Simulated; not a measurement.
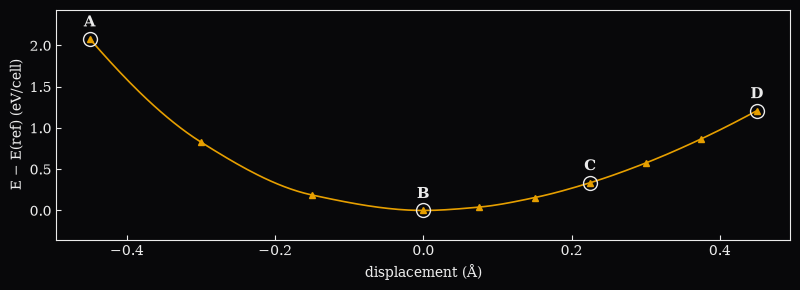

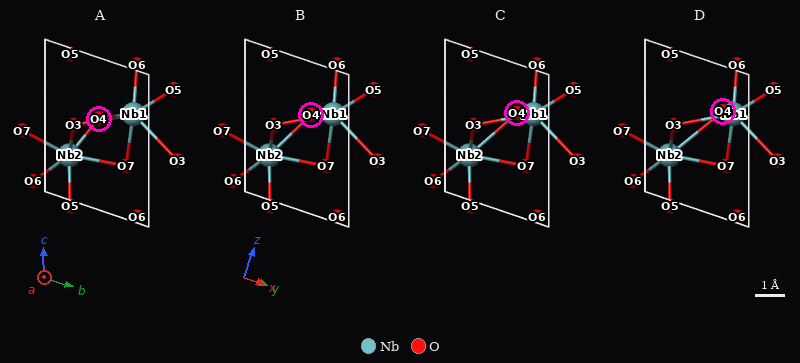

Solid Nb2O5 (C2): O4 (one in each cell of 7 atoms) is moved along Cartesian [1 1 1], all else fixed. The lettered frames are marked on the plot. A ball-and-stick model of the cell of the calculation, seen along the a axis. The ringed atoms are those of the scanned coordinate.

Method: DFT PBEsol, scalar-relativistic, plane waves, PAW. Set-up: plane-wave cutoff 420 eV; k-point mesh 8 × 8 × 6; occupations gaussian; smearing width 0.05 eV; no spin polarisation. Energies (free energies at the smearing named) are counted from the relaxed crystal.

**Describe the profile.**

The lowest computed point lies at the displacement 0.00 Å (0.00 eV/cell). At the ends of the scan the energy is 2.08 eV/cell (−0.45 Å) and 1.21 eV/cell (0.45 Å). A fit over the points gives a curvature at zero of about 15 eV/Å². The well is lopsided: at ±0.450 Å the energy is 1.7 times higher on the negative side. At the highest point the shortest interatomic distance is 1.68 Å, against 1.88 Å in the reference. The distortion takes the space group from C2 to P1.

Time and hardware: 10 of the runs behind this (PBEsol single point; inputs of 7 atoms) took 21 to 42 s of wall time each (median 33 s), on 2 threads of Intel Xeon Platinum 8259CL (Skylake/Cascade Lake). The hosts were shared, and the program was a development build.
